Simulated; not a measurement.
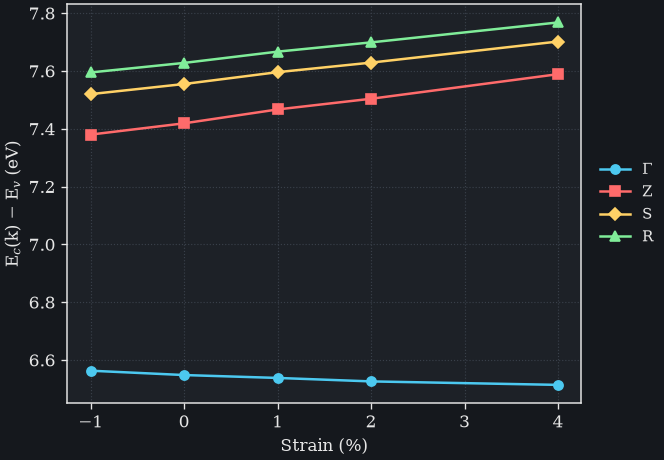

Lowest conduction level at each named k point, counted from the valence-band top at Y.

System: CO2, space group Cmce, 6 atoms in the primitive cell; unstrained, a = 3.56 Å, b = 3.56 Å, c = 6.59 Å, α = 90.00°, β = 90.00°, γ = 84.34°. The cell is strained along x and y by the value listed, with the other lengths fixed. The atoms are relaxed in each cell. Method: PBEsol, built-in PAW, no spin polarisation, no spin-orbit coupling, 6×6×4 k mesh, 420 eV cutoff, Fermi-Dirac smearing of 0.05 eV.

**How does each level move from −1 % to +4 %?**

Γ falls by 0.05 eV, Z rises by 0.21 eV, S rises by 0.18 eV and R rises by 0.17 eV.

**Which of these conduction levels is lowest, and does that change?**

The lowest is the one at Γ, over the whole range, so among these points the gap stays indirect.

The values:
| strain | Γ (eV) | Z (eV) | S (eV) | R (eV) | gap on the mesh (eV) |
| --- | --- | --- | --- | --- | --- |
| −1 % | 6.56 | 7.38 | 7.52 | 7.59 | 6.56 |
| 0 % | 6.55 | 7.42 | 7.55 | 7.63 | 6.55 |
| +1 % | 6.54 | 7.47 | 7.60 | 7.67 | 6.54 |
| +2 % | 6.53 | 7.50 | 7.63 | 7.70 | 6.53 |
| +4 % | 6.51 | 7.59 | 7.70 | 7.77 | 6.51 |

The PAW data sets were made with another functional. LDA, GGA and most meta-GGA functionals understate gaps. The cell comes from a database of computed structures, and whether it is the stable form of this composition wasn't checked.

Time and hardware: 5 timed runs behind this (PBEsol relaxation; inputs of 6 atoms) took 6.2 to 10 s of wall time each (median 8.5 s), on 2 threads of Arm Neoverse V2. Launch command: `dft run input.yaml --threads 2 --pin off --max-ram 5632MiB --backend cpu --events-out ev --progress --plain --runs-dir out`. The hosts were shared, and the program was a development build.
